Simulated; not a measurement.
System: MoS₂, space group P6_3/mmc (No. 194).

The given structure:
```yaml
crystal:
  lattice:
    - [3.14935, 0.00000, 0.00000]
    - [-1.57468, 2.72742, 0.00000]
    - [0.00000, 0.00000, 12.09075]
  atoms:
    - { symbol: Mo, position: [0.33333, 0.66667, 0.25000] }
    - { symbol: Mo, position: [0.66667, 0.33333, 0.75000] }
    - { symbol: S, position: [0.33333, 0.66667, 0.62049] }
    - { symbol: S, position: [0.66667, 0.33333, 0.12049] }
    - { symbol: S, position: [0.33333, 0.66667, 0.87951] }
    - { symbol: S, position: [0.66667, 0.33333, 0.37951] }
```

Displacement pattern for amplitude 1 (x, y, z for each atom, in the order of the cell):
```
atom     x     y      z
 Mo1  0.00  0.00  -0.65
 Mo2  0.00  0.00   0.65
  S3  0.00  0.00  -1.00
  S4  0.00  0.00   1.00
  S5  0.00  0.00  -1.00
  S6  0.00  0.00   1.00
```

Computed with an electronic-structure code: a normal mode of the cell frozen into a crystal at growing amplitude, by plane-wave density functional theory with PAW datasets, free energies less that of the undisturbed cell, pressure positive in compression; scalar-relativistic. Level: PBE with D3(BJ), no spin polarisation.

- wave cutoff: 420 eV
- k mesh: 12×12×4
- occupations: Gaussian
- smearing width: 0.05 eV
- k shift: (0, 0, 0) (mesh steps)
- start: relaxed

The points at mode amplitude −0.15, −0.05, 0.1 and 0.2 follow from computed ones by symmetry.

What does the calculation give for the energy change, force along the mode and pressure against mode amplitude? The mode amplitude takes the values −0.200, −0.150, −0.100, −0.050, 0.000, 0.025, 0.050, 0.075, 0.100, 0.125, 0.150, 0.175, 0.200 Å.

The energy rises on both sides of the starting structure, which is therefore the lowest of these points. The energy change is 3162.7 meV/cell at mode amplitude −0.200 Å and 3162.7 meV/cell at 0.200 Å; the lowest computed point is at mode amplitude 0.000 Å (0.0 meV/cell), and no other minimum shows. The force along the mode falls from 29.3 eV/Å at mode amplitude −0.200 Å to −29.3 eV/Å at 0.200 Å, and changes sign near 0.000 Å. The pressure goes from 9.931 GPa at mode amplitude −0.200 Å to 9.931 GPa at 0.200 Å, not monotonically, with a low of −0.010 GPa at 0.000 Å.

| mode amplitude, largest move (Å) | energy change (meV/cell) | force along the mode (eV/Å) | pressure (GPa) |
| --- | --- | --- | --- |
| −0.200 | 3162.7 | 29.3 | 9.931 |
| −0.150 | 1845.5 | 23.2 | 5.708 |
| −0.100 | 837.7 | 16.6 | 2.658 |
| −0.050 | 210.8 | 8.4 | 0.663 |
| 0.000 | 0.0 | 0.0 | −0.010 |
| 0.025 | 52.8 | −4.2 | 0.158 |
| 0.050 | 210.8 | −8.4 | 0.663 |
| 0.075 | 473.1 | −12.6 | 1.499 |
| 0.100 | 837.7 | −16.6 | 2.658 |
| 0.125 | 1298.7 | −20.3 | 4.092 |
| 0.150 | 1845.5 | −23.2 | 5.708 |
| 0.175 | 2465.2 | −26.4 | 7.682 |
| 0.200 | 3162.7 | −29.3 | 9.931 |

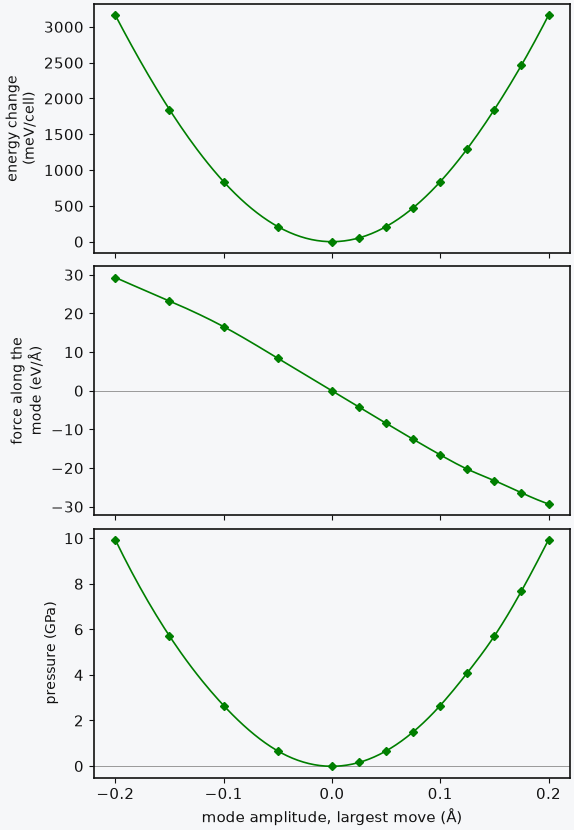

Caveats: gap closes along the scan on a mesh chosen for the insulator.

Time and hardware: 9 of the runs behind this (PBE+D3(BJ) single point; inputs of 6 atoms) needed 4.2 to 6 s of wall time each (median 5.3 s), on 2 threads of Intel Xeon Platinum 8259CL (Skylake/Cascade Lake). Launch command: `dft run input.yaml --threads 2 --pin off --max-ram 5120MiB --backend cpu --events-out ev --progress --plain --runs-dir out`. The hosts were shared with other jobs. The program was a development build.
